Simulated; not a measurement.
A point defect in TiO2. A set of calculations on one system.

Supercell: a = 7.53 Å, b = 7.84 Å, c = 10.44 Å, α = 83.36°, β = 79.60°, γ = 76.10°.

Method: DFT PBE, scalar-relativistic, plane waves, PAW.

Core electrons are frozen (PAW), so the maps are meaningful between the atoms, not at the nuclei.

### 1. The defect

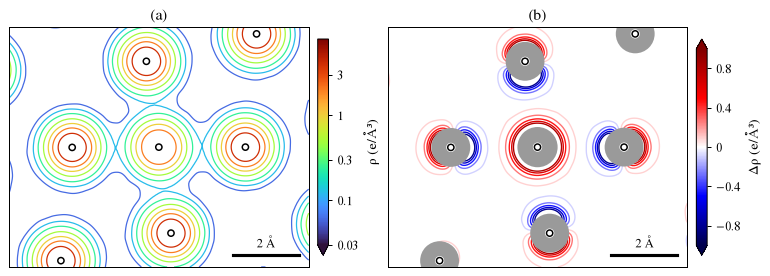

A point defect in TiO2, in a 48-site supercell (relaxed): (a) valence pseudo-density and (b) its difference from the perfect crystal, on a plane through the defect site (centre) and two of its neighbours; periodic copies of the defect may show near the edges. Circles mark nuclei; grey discs cover the cores in (b).

Host space group C2/m; k mesh 2×2×1, Gaussian smearing of 0.05 eV; spin-polarised. The host cell comes from a database of computed structures, not from a measurement. Periodic copies of the defect are only 7.5 Å apart, so its states may overlap. The defect started at one place with small seeded moments; other sites and spin states weren't tried.

Which defect is it: a titanium vacancy, interstitial N or an oxygen vacancy?

Interstitial N: the cell holds an extra atom off the host sites. Counted by group (filled d shells left out), the cell holds 5 valence electrons more than the perfect one.

### 2. Spin

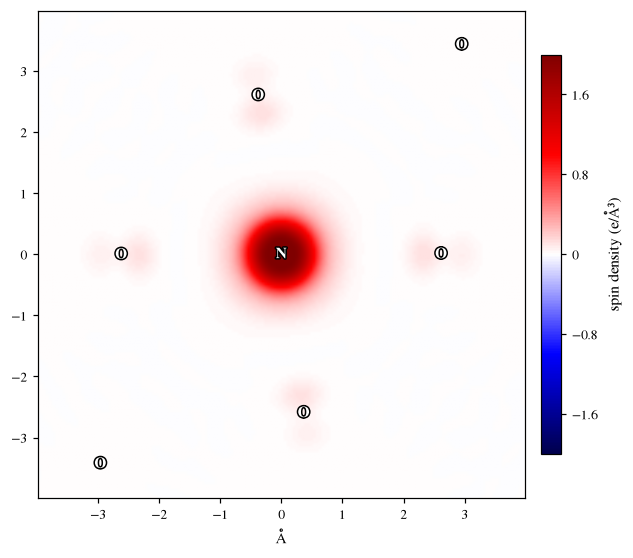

Interstitial N in TiO2 (48-site supercell, relaxed). Spin density (up less down): a map on a plane through the defect site (centre) and two of its neighbours; periodic copies of the defect may show near the edges.

How large is the moment, and where does it sit?

The supercell carries 3.0 μB. The unpaired spin is localised: over 95 % of it stands above the even share that like atoms far from the site hold, and about 95 % lies on the five atoms within 2.7 Å of the site, out of 49. The largest shares are on the N atom at the site (90 %). Shares are sums over atomic cells sized by the Bader volumes, so neighbours' cells catch the tails of the central atom's orbitals, and their own moments can be near zero or opposite.

### 3. States near the Fermi level

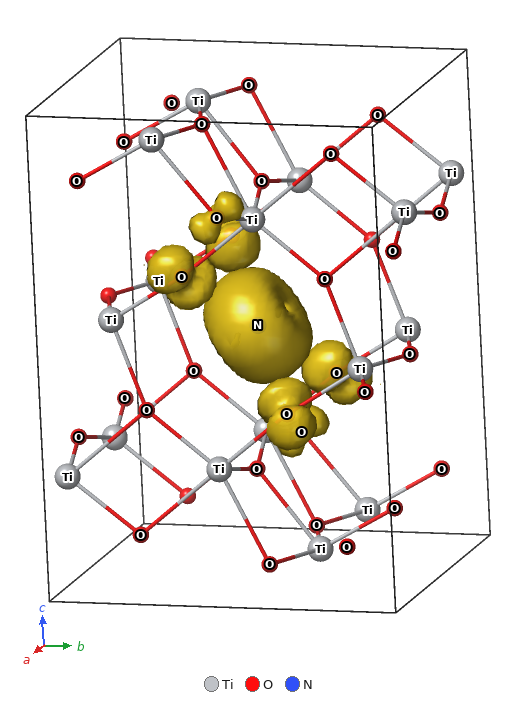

Interstitial N in TiO2 (48-site supercell, relaxed). Density of the Kohn–Sham states between −1.36 and −1.04 eV from the Fermi level (set midway between the highest filled and lowest empty level), scaled to one electron: yellow surface at 0.015 1/Å³, in the supercell (defect at the centre) seen slightly off an axis.

Describe this state.

The summed density of these states is localised: about 80 % of it stands above the even share that like atoms far from the site hold, and about 80 % lies on the five atoms within 2.7 Å of the site, out of 49. The largest shares are on the N atom at the site (55 %) and four O atoms 2.6 Å from the site (25 % together).
- Shares are sums over atomic cells sized by the Bader volumes.
- Projected on a minimal set of atomic orbitals, a measure other than the cells, its character is N 2p (60 %) and O 2p (35 %).
- The window holds 2 spin-orbitals, filled, all of one spin.
- The perfect supercell's gap on this k mesh is 2.8 eV (semilocal functionals narrow gaps, and a coarse mesh can miss the band edges).

### 4. Changing the charge

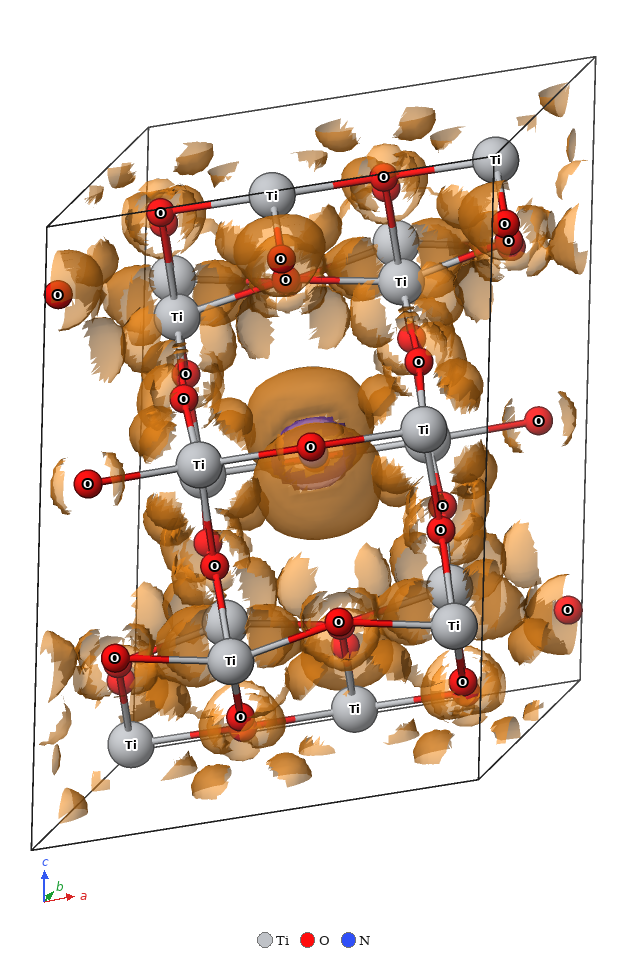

Interstitial N in TiO2 (48-site supercell, charge −1 at the neutral defect's positions). Change of density from the neutral defect, for each electron added, positive where density is gained: orange surfaces at +0.003 and purple ones at −0.003 1/Å³, in the supercell (defect at the centre) seen slightly off an axis (the regions close to the nuclei are left out). Cores are masked to 1.0 Å (Ti), 0.6 Å (O) and 0.6 Å (N).

Host space group C2/m; k mesh 2×2×1, Gaussian smearing of 0.05 eV; spin-polarised; the charge is compensated by a uniform background, with no correction for the cell's size. The N atom has relaxed 2.1 Å away from where it was put; distances are from its end position. The host cell comes from a database of computed structures, not from a measurement. Periodic copies of the defect are only 7.5 Å apart, so its states may overlap. The defect started at one place with small seeded moments; other sites and spin states weren't tried.

Where does the charge come from or go?

The map is the change of the whole density, so it holds the host's screening as well as the carrier: about 10 % of it stands above the even share that like atoms far from the site hold, and about 15 % lies on the five atoms within 2.7 Å of the site, out of 49. The largest shares are on the N atom at the site (under 10 %).
Shares are sums over atomic cells sized by the Bader volumes.
The moment goes from 3.0 to 2.5 μB; a value that isn't whole means levels partly filled, by the smearing or over the k-points.
The charged cell has no gap at its Fermi level and the moment changes by less than the charge: the charge is exchanged largely with partly filled bands or levels, so in this small cell it isn't a clean charge state of the defect, whatever the isolated defect does.

Run times: 3.7 min (neutral defect), 9.5 s (perfect supercell), 61 s (state densities) and 4 min (charged defect), on 4 threads of Intel(R) Xeon(R) Platinum 8259CL CPU @ 2.50GHz (Skylake/Cascade Lake), with other jobs on the host.
